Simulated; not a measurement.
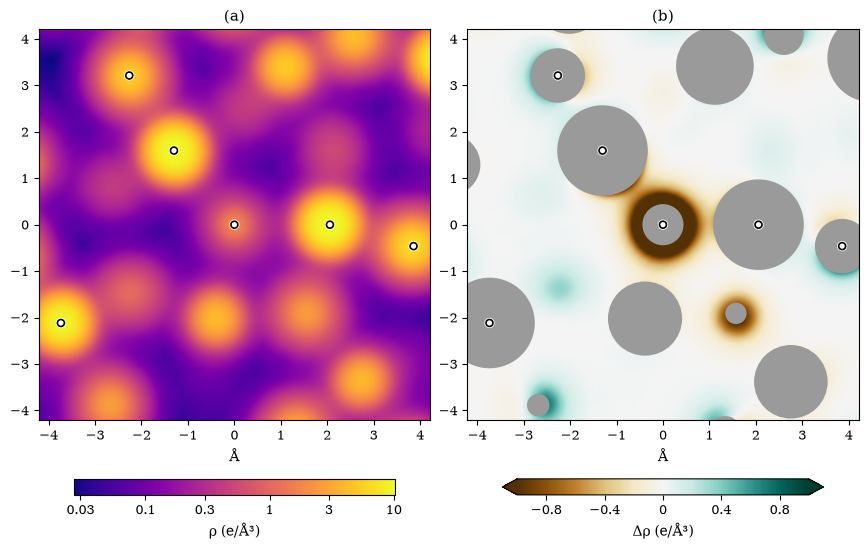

A point defect in TiO2, in a 48-site supercell (relaxed): (a) valence pseudo-density and (b) its difference from the perfect crystal, on a plane through the defect site (centre) and two of its neighbours; periodic copies of the defect may show near the edges. Circles mark nuclei; grey discs cover the cores in (b).

Host space group Pbcn; k mesh 2×2×2, Gaussian smearing of 0.05 eV; spin-polarised. Periodic copies of the defect are only 8.7 Å apart, so its states may overlap. The defect started at one place with small seeded moments; other sites and spin states weren't tried.

Computed with DFT PBE, scalar-relativistic, plane waves, PAW.

Question: Which defect is it: interstitial H, H on an oxygen site or a titanium vacancy?

Answer: H on an oxygen site: the site holds an atom whose density differs from that of its host twins. Counted by group (filled d shells left out), the cell holds 5 valence electrons fewer than the perfect one, and no moment. The electron count is odd, yet no moment remains: both spins share partly filled bands (by smearing, or filled at some k-points only), which isn't shown to be the ground state.

Timing: 3 timed runs behind this (inputs of 48 atoms) took 11 s to 11 min of wall time each, on 4 threads of Arm Neoverse V1. Launch command: `dft run input.yaml --threads 4 --pin off --max-ram 10240MiB --backend cpu --events-out ev --progress --plain --runs-dir out`. The machines were shared with other jobs. The program was a development build.
